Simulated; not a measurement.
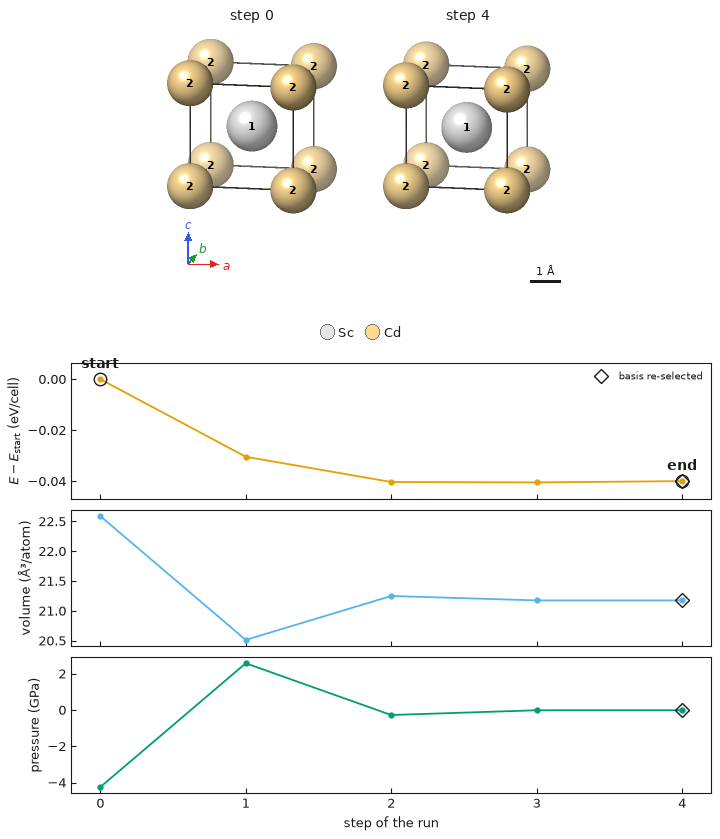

First and last geometry of a relaxation of solid ScCd (a generated structure, set up in Pm-3m), with the history of the run. The picture is a spheres-only view of the cell of the calculation, seen slightly off an axis.

Case: Hg → Cd on all its sites, cell and atoms relaxed.

Method: DFT PBEsol, scalar-relativistic, plane waves, PAW.

Input file:
```yaml
crystal:
  lattice:
    - [3.5616102733, 0.0, 0.0]
    - [0.0, 3.5616102733, 0.0]
    - [0.0, 0.0, 3.5616102733]
  atoms:
    - { symbol: Sc, position: [0.5, 0.5, 0.5] }
    - { symbol: Cd, position: [0.0, 0.0, 0.0] }
basis:
  ecutwfc: 420
kpoints:
  mp_grid: { grid: [12, 12, 12] }
hamiltonian:
  xc: pbesol
scf:
  occupations: { method: gaussian, width: 0.1 }
output:
  forces: true
  stress: true
  eigenvalues: true
  write_density: true
  write_potential: true
  elf: true
  volumetric_format: npy
relax:
  adjacent_minimum: "off"
  f_tol: 0.01
  max_steps: 60
  cell: { stress_tol: 0.1 }
```

Command:
```bash
dft run input.yaml --threads 1 --pin off --max-ram 2560MiB --backend cpu --events-out ev --progress --plain --runs-dir out
```

Question: What do the curves and the structures tell?

Answer: It converged. No atom moves by more than 0.005 Å relative to the cell. Cell: a = b = c 3.562 → 3.486 Å (−2.1 %). Volume −6.3 %. Some distances before and after: Sc1–Cd2 3.084 → 3.019 Å. The space group stays Pm-3m (No. 221). The energy falls by 39.9 meV per cell of the calculation in 3 accepted moves (4 points after the start). All forces vanish by symmetry, so only the cell relaxes. Pressure: −4.25 GPa at the start and −0.01 GPa at the end. The SCF was repeated once at an unchanged geometry on a basis and grid sized afresh for the cell, which shifted the energy by 0.5 meV per cell of the calculation at most.

Run time: the PBEsol cell relaxation behind this (2 atoms in its input) took 11 s on one thread of Intel Xeon 6975P-C (Granite Rapids), with a peak memory of 0.43 GiB. The host was shared, and the program was a development build.
